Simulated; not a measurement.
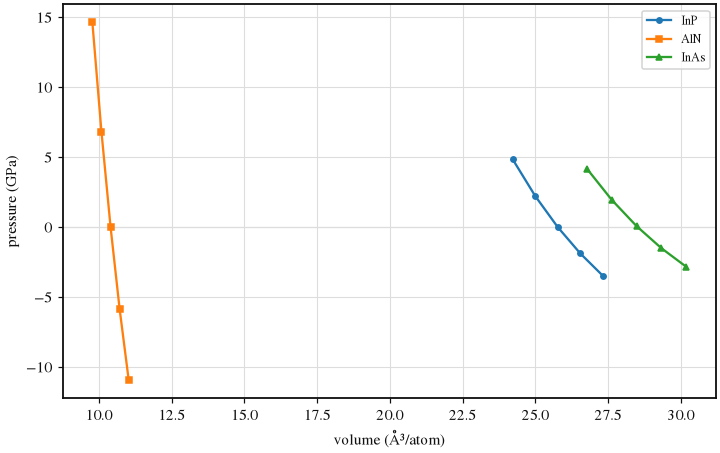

Caption: Pressure against volume, with one curve for each compound, for AlN, InAs and InP (all in space group P6_3mc (No. 186)).

Settings that differ: InP: k mesh 6×6×4, smearing width 0.02 eV; AlN: k mesh 12×12×6, smearing width 0.02 eV; InAs: k mesh 12×12×6, smearing width 0.01 eV.

The fitted equilibrium volumes, smallest first, are AlN 10.40, InP 25.76, InAs 28.50 Å³/atom. The fitted bulk moduli, smallest first, are InAs 57, InP 68, AlN 210 GPa. For InP, the pressure falls from 4.81 GPa at volume 24.225 Å³/atom to −3.50 GPa at 27.318 Å³/atom, and changes sign near 25.76 Å³/atom. For AlN, the pressure falls from 14.61 GPa at volume 9.779 Å³/atom to −10.95 GPa at 11.027 Å³/atom, and changes sign near 10.40 Å³/atom. For InAs, the pressure falls from 4.15 GPa at volume 26.772 Å³/atom to −2.87 GPa at 30.190 Å³/atom, and changes sign near 28.50 Å³/atom.

Calculation: third-order Birch-Murnaghan fit to density functional energies at scaled volumes of the given relaxed cell, shape and atoms relaxed at each volume (as far as symmetry leaves them free); energies count from the fitted minimum; plane waves with PAW datasets, Γ-centred k mesh. Level: r2SCAN, no spin polarisation.

- wave cutoff: 500 eV
- occupations: Gaussian

Limits of the calculation: a crossing between the sampled k points may be missed (InAs); the gap is small or closes, and spin-orbit coupling could change it (InAs); narrow smearing for a metal (InAs).

Wall times with 4 atoms in the input, where recorded: r2SCAN fixed-volume relaxation (12 runs), 23 s to 3.5 min each; r2SCAN cell relaxation (3 runs), 39 s to 2.8 min each. They ran on one thread of various AMD EPYC and Intel Xeon processors. The times give a sense of scale, and aren't a controlled comparison. The hosts were shared, and the program was a development build.
